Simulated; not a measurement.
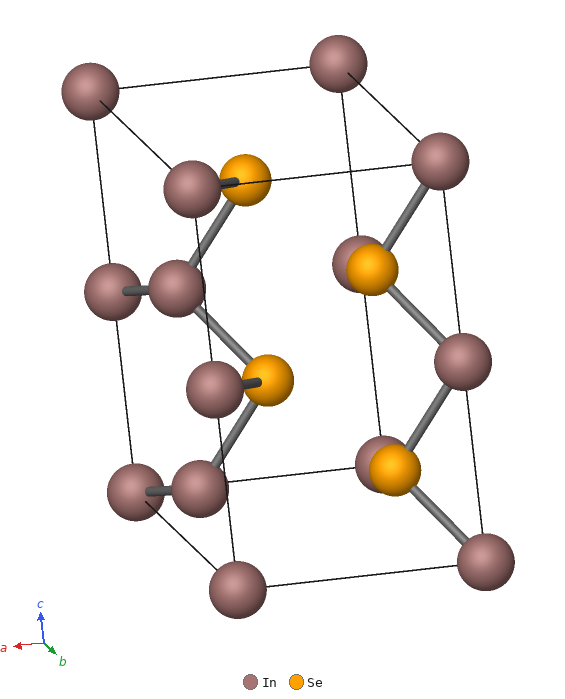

Shown here is a ball-and-stick view of the crystal, taken from a general direction. The frame is the unit cell; atoms at its boundary are shown with their periodic copies.

InSe, a = 5.08 Å, b = 6.17 Å, c = 8.21 Å, α = 109.57°, β = 89.95°, γ = 108.50°.

Method used: DFT r2SCAN, scalar-relativistic, plane waves, PAW. It ran with plane-wave cutoff 500 eV, a 6×4×4 sampling of the Brillouin zone, Gaussian smearing of 0.05 eV, no spin polarisation.

### Is the electronic structure metallic or gapped?

A semiconductor at this level, with a gap of 1.53 eV on the k-mesh (the true edges may lie between mesh points, so the gap can be somewhat smaller).

The structure was taken from a structure as deposited in the Crystallography Open Database. A relaxation with DFT r2SCAN, scalar-relativistic, plane waves, PAW gave the geometry drawn.

The r2SCAN cell relaxation behind this (8 atoms in its input) took 7.4 min of wall time on 2 threads of Intel Xeon Platinum 8259CL (Skylake/Cascade Lake), with a peak memory of 1.4 GiB. The host was shared, and the program was a development build.
